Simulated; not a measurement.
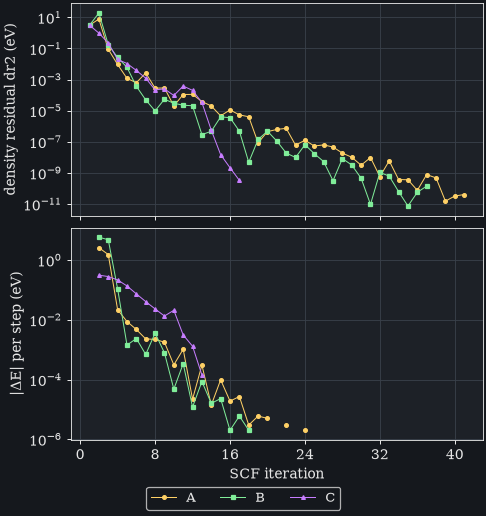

The same cell was run with different SCF settings; each curve is one run.
IrO$_{2}$ (P4_2/mnm, 6 atoms in the cell); DFT, LDA+U, PAW, plane waves, scalar-relativistic; cutoff 420 eV, 4×4×6 k-mesh, Fermi–Dirac smearing of 0.1 eV, collinear spins, U = 2.9 eV on Ir d.

A: Broyden, beta 0.7, history 2, no preconditioner
B: Broyden, beta 1.0, history 2, no preconditioner
C: default SCF settings

Q: Which runs converged, and in how many iterations?

A: Run C converged in 17 iterations. Run B converged in 37 iterations. Run A converged in 41 iterations.

Q: Which setting needs the fewest iterations here?

A: Run C (default SCF settings), with 17 against 37 for the next.

The converged runs agree in energy within 1 meV per atom.

Cost: 3 timed runs behind this (inputs of 6 atoms) needed 6.5 to 13 s of wall time each, on 2 threads of Arm Neoverse V2. The hosts were shared, so the times are rough. The program was a development build.
